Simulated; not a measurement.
**Al3Cu2: 6 runs along one coordinate**

System: Al3Cu2 (P1, 5 atoms in the cell).
Method: DFT PBEsol, scalar-relativistic, plane waves, PAW, no spin polarisation.

The 6 runs differ only in the geometry, by a shift of atoms along one path in a fixed cell. The shift s is measured from run 4: Al1 moves along the Cartesian direction (0.71, 0.71, 0.00). The structure derives from a Materials Project entry.

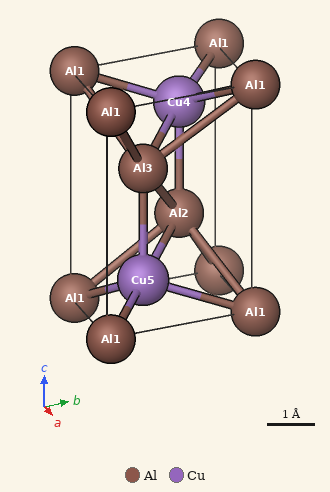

Figure 1. The structure of run 4 (ball-and-stick view of the cell of the calculation, seen slightly off an axis; atoms are numbered from 1 in the order of the input). An atom can appear more than once, as a periodic image.

### Input of run 4
```yaml
crystal:
  lattice:
    - [4.0985856014, 0.0, 0.0]
    - [-2.0492928007, 3.5494792504, 0.0]
    - [0.0, 0.0, 4.9821008425]
  atoms:
    - { symbol: Al, position: [0.0272131701, 0.0199214232, 0.0] }
    - { symbol: Al, position: [0.3333333333, 0.6666666667, 0.3515059809] }
    - { symbol: Al, position: [0.6666666667, 0.3333333333, 0.6484940191] }
    - { symbol: Cu, position: [0.3333333333, 0.6666666667, 0.8422899817] }
    - { symbol: Cu, position: [0.6666666667, 0.3333333333, 0.1577100183] }
basis:
  ecutwfc: 420
kpoints:
  mp_grid: { grid: [12, 12, 10] }
hamiltonian:
  xc: pbesol
scf:
  occupations: { method: gaussian, width: 0.15 }
output:
  forces: true
  stress: true
  eigenvalues: true
```

Command:
```bash
dft run input.yaml --threads 1 --pin off --max-ram 2560MiB --backend cpu --events-out ev --progress --plain --runs-dir out
```

Run 3 differs from it as follows:
```diff
-    - { symbol: Al, position: [0.0272131701, 0.0199214232, 0.0] }
+    - { symbol: Al, position: [0.0090619856, 0.0066338339, 0.0] }
```

### Results, with one run withheld

```tsv
run	shift s of Al1 (Å)	free energy per atom, from the lowest run given (meV)	pressure (GPa)	force along the path (eV/Å)
1	−0.3000	32.44	1.22	1.859
2	−0.1667	0.00	0.12	0.598
3	−0.0667	?	?	?
4	0.0000	4.99	0.29	−0.901
5	0.0333	12.02	0.53	−1.211
6	0.0667	21.16	0.84	−1.530
```

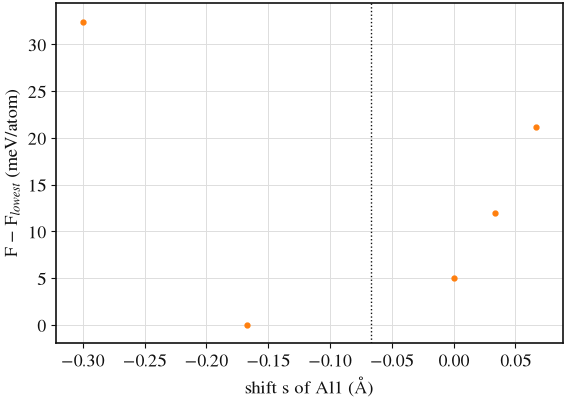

Figure 2. Free energy per atom of the runs given; the dotted line marks run 3.

Estimate the energy of run 3 from the others.

A cubic polynomial in the coordinate, fitted to the 5 runs given, misses them by at most 0.02 meV per atom. With x = s + 0.0733, it reads F = −3.4473 + 48.151 x + 910.98 x² + 1.3023 x³ (meV per atom). At run 3 it gives −3.09 meV per atom, and the run itself gives −2.99. The slope of the fit gives a force −dF/ds of −0.301 eV/Å along the path (summed over the atoms that move), and the printed forces give −0.297 eV/Å. The fit has its minimum at s = −0.0997 Å.

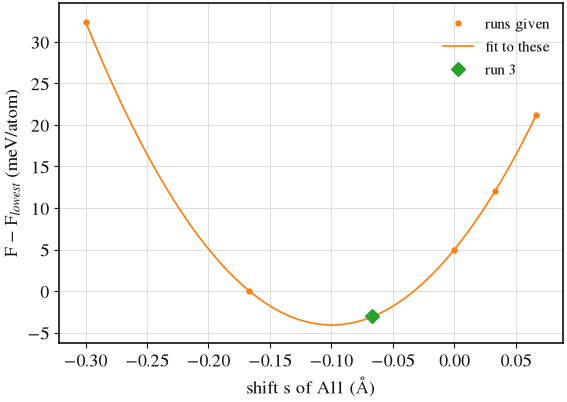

Figure 3. The fit and the withheld run.

### Output, shortened to warnings, some set-up lines, iterations and results (run 3)
```
Basis set: ecut = 420 eV, 1397 PW (Γ), exchange–correlation on 60×60×72 points (8 copies of the dense FFT grid, shifted against one another)
Symmetry: 1 space group operations
k-points: 724 of 1440 (time reversal used)
Initial density: superposition of atomic densities (neutral atoms: chi_scale 0, normalization atom), corrected by the library's trained network
[...]
SCF iter   1: F=—  HF=-14752.052281 eV  |F-HF|=—  |Δ(HF+E_count)|=         —  Δρ=1.15e-2  dr2=5.89e-2  ethr=1.77e-3  ⟨swp⟩=6.1  Hψ=92822  notcnv=0
SCF iter   2: F=—  HF=-14752.041828 eV  |F-HF|=—  |Δ(HF+E_count)|=   1.05e-2  Δρ=1.54e-3  dr2=2.87e-3  ethr=1.25e-4  ⟨swp⟩=2.0  Hψ=36927  notcnv=0  defer=15
SCF iter   3: F=—  HF=-14752.040986 eV  |F-HF|=—  |Δ(HF+E_count)|=   8.42e-4  Δρ=1.54e-3  dr2=2.50e-3  ethr=6.11e-6  ⟨swp⟩=2.0  Hψ=27623  notcnv=0  defer=15
SCF iter   4: F=—  HF=-14752.040525 eV  |F-HF|=—  |Δ(HF+E_count)|=   4.61e-4  Δρ=6.73e-4  dr2=6.19e-4  ethr=5.32e-6  ⟨swp⟩=1.0  Hψ=20365  notcnv=0  defer=15
SCF iter   5: F=—  HF=-14752.040393 eV  |F-HF|=—  |Δ(HF+E_count)|=   1.33e-4  Δρ=1.73e-4  dr2=4.41e-5  ethr=1.32e-6  ⟨swp⟩=2.0  Hψ=23969  notcnv=0  defer=15
SCF iter   6: F=—  HF=-14752.040375 eV  |F-HF|=—  |Δ(HF+E_count)|=   1.73e-5  Δρ=4.30e-5  dr2=2.27e-6  ethr=9.38e-8  ⟨swp⟩=2.3  Hψ=30171  notcnv=0  defer=15
SCF iter   7: F=-14752.040375 eV  HF=-14752.040375 eV  |F-HF|=6.47e-8  |Δ(HF+E_count)|=   3.57e-7  Δρ=1.27e-5  dr2=9.25e-8  ethr=2.13e-10  ⟨swp⟩=6.2  Hψ=101943  notcnv=0
SCF 1 converged in 7 iterations: F = -14752.040375 eV  dr2 = 9.25e-8
SCF converged after 7 iterations
Free energy (F): -14752.040375 eV
Harris-Foulkes:  -14752.040375 eV  (|F-HF|=6.47e-8)
Internal energy: -14752.026192 eV  (E = F + TS)
E sigma→0 (E₀):  -14752.033283 eV
Entropy (-TS):   -0.014183 eV (-2.837 meV/atom)
Fermi energy:    11.250249 eV
--- Per-component energies (eV) ---
  E_band       = -932.162444
  E_kinetic    = 672.056876
  E_local      = -11633.765122  (includes V_loc(G=0)·N_el)
  E_nonlocal   = 803.068511
  E_hartree    = 5221.397054
  E_xc         = -299.340711
  E_vxc        = -322.405834  (∫ρ·V_xc dr)
  E_paw        = -4608.219913  (= ΣΔE_a)
  E_vpaw       = -893.921558  (= ΣTr[D̂ρ^β])
  E_aug_tail   = 0.000505  (compensation charges beyond the density's cutoff)
  E_ewald      = -4907.693212
  E_core_change = 0.469821  (= ΣΔE_core)
  E_smearing   = -0.014183  (= −TS)
  E_closure    = -0.000000  (closes the sum)
  Σ components = -14752.040375   (vs F -14752.040375, Δ=0.00e0)
--- Forces (eV/Å), atoms counted from 1 ---
  atom   1  Al    -0.21023567    -0.21023547    -0.00011671
  atom   2  Al     0.02018904     0.02120403    -0.00328397
  atom   3  Al     0.02221960     0.02120460     0.00325779
  atom   4  Cu     0.07816487     0.08391097     0.00222958
  atom   5  Cu     0.08966090     0.08391459    -0.00211675
  max |Σ_I F_I| component: 3.01e-5 eV/Å
--- Stress (GPa, compression-positive) ---
       -0.053744       0.018127       0.017202
        0.018127      -0.053791       0.000001
        0.017202       0.000001       0.172679
  P = ⅓ Tr σ = 0.0217 GPa (0.217 kbar)
```

Timing: 6 timed runs behind this (PBEsol single point; inputs of 5 atoms) needed 48 to 54 s of wall time each (median 50 s), on one thread of AMD EPYC 9R45 (Zen 5). The hosts were shared with other jobs. The program was a development build.
